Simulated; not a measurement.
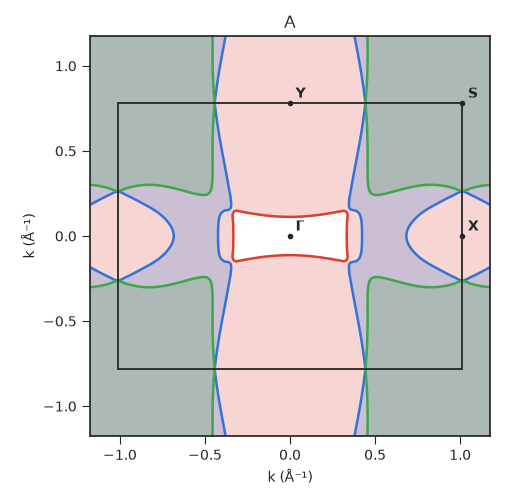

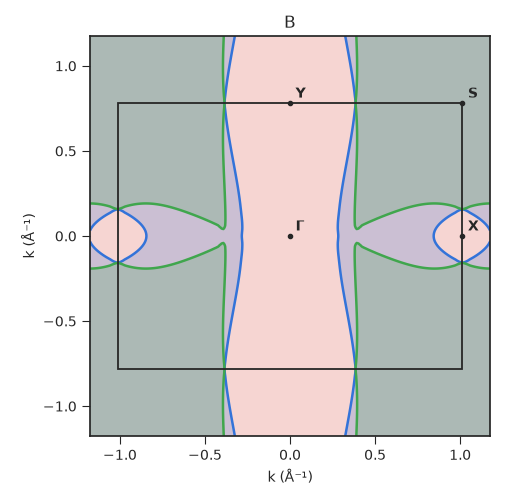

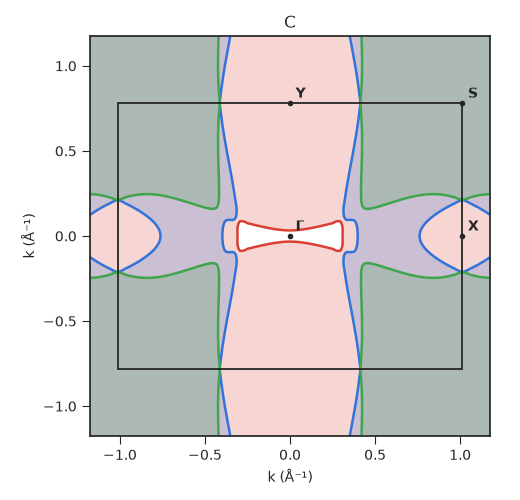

Constant-energy contours of a CuTe monolayer (space group of the slab cell Pmmn) at the Fermi level, 0.25 eV below it and 0.25 eV above it, in shuffled order (rigid bands, one colour a band; states under the level are shaded).

Theory: DFT PBE, scalar-relativistic, plane waves, PAW; levels and slopes on a dense k mesh at the converged density. No spin polarisation. The levels come from a k mesh of 48×38×1 points. The geometry was not relaxed (largest force 0.7 eV/Å).

### Order the panels by energy.

A lies 0.25 eV below, C is the Fermi surface and B lies 0.25 eV above: electron regions grow and hole regions shrink with energy.

### What does the calculation give for the electrons per cell that each shift takes, and for the density of states?

Lowering the level removes 0.32 electrons per primitive cell and raising it adds 0.31. The density of states goes from 1.3 through 1.4 to 1.1 states/eV.

Spin-orbit coupling is left out; with Te it can split, shift or remove sheets. Necks and pockets thinner than about two mesh steps aren't resolved, so separate pockets may in truth be joined.

The run behind this (4 atoms in its input) took 5.3 min (wall time) on one thread of Arm Neoverse V1, with a peak memory of 1.9 GiB. Launch command: `dft run input.yaml --threads 1 --pin off --max-ram 3072MiB --backend cpu --events-out ev --progress --plain --runs-dir out`. The host was shared, so the time is rough. The program was a development build.
